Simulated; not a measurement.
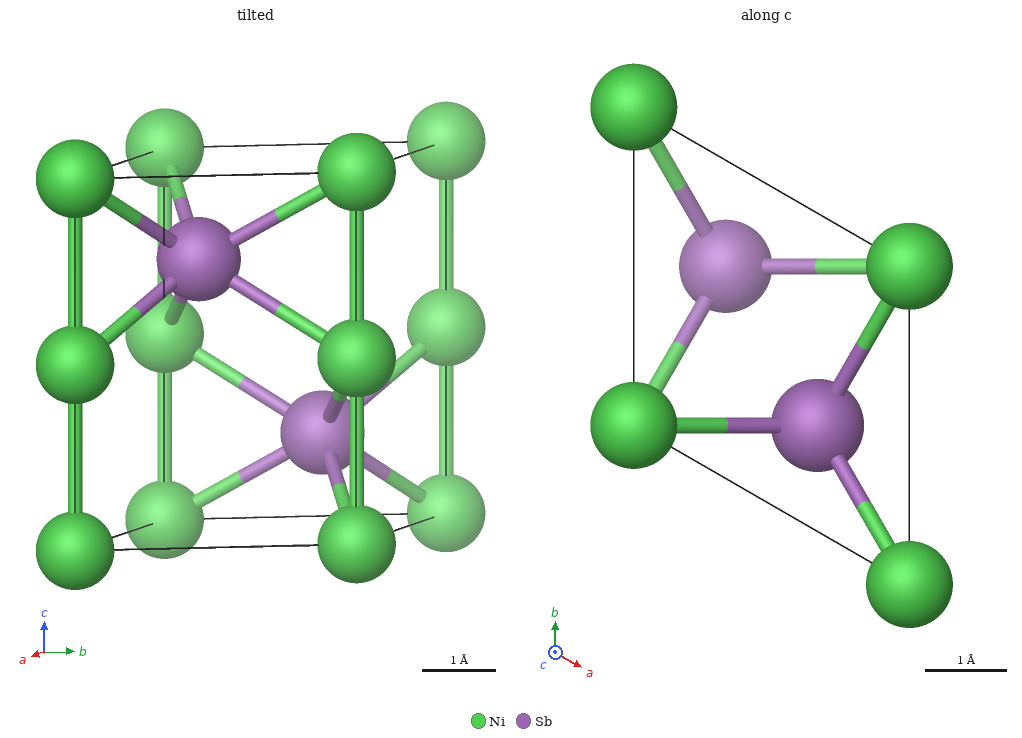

Ball-and-stick representation of a periodic structure, projected slightly off an axis and along the c axis. One conventional unit cell is framed, with atoms on its boundary repeated.

NiSb, nickel arsenide (NiAs) type, space group P6_3/mmc (No. 194), a = 3.971 Å, b = 3.971 Å, c = 5.168 Å, α = 90.00°, β = 90.00°, γ = 120.00°. Its origin is a structure as deposited in the Crystallography Open Database. Earlier steps of the study, as a rule a relaxation of our own, may have changed the cell and positions, so they can lie some per cent off the listed ones. The program was used for an electronic-structure calculation on it.

This one geometry was computed with an electronic-structure code (DFT, plane waves, PAW) at four levels of theory: LDA, r2SCAN, PBE with spin-orbit coupling and PBEsol.

Question: Which level gives the highest pressure at this volume, and what does that say about its equilibrium volume?

Answer: Highest: PBE with spin-orbit coupling (0.0 GPa), which points to the largest equilibrium volume. Lowest, with the smallest volume: LDA (-8.8 GPa). Levels within 0.5 GPa of each other can't be told apart.

Question: How does the band gap change with the level of theory?

Answer: All levels give a metal.

Question: Collect the results in a table.

Answer:
| level | cutoff (eV) | k-mesh of the run's cell | gap (eV) | pressure (GPa) | absolute moment (μB/atom) |
| --- | --- | --- | --- | --- | --- |
| LDA | 420 | 10×10×8 | metal | -8.8 | 0.00 |
| r2SCAN | 500 | 10×10×8 | metal | -3.4 | 0.00 |
| PBE with spin-orbit coupling | 420 | 10×10×8 | metal | 0.0 | 0.00 |
| PBEsol | 420 | 10×10×8 | metal | -5.5 | 0.00 |

Gaps are taken on the k-mesh, the band path or extra points of each run.

Wall time of the runs with 4 atoms in the input: LDA single point, 6.7 s; PBEsol single point, 7 s; r2SCAN single point, 34 s; PBE single point with spin-orbit coupling, 78 s. They ran on 4 threads of Arm Neoverse V2. Launch command: `dft run input.yaml --threads 4 --pin off --max-ram 7168MiB --backend cpu --events-out ev --progress --plain --runs-dir out`. This isn't a like-for-like benchmark. The hosts were shared, so the times are rough. The program was a development build.
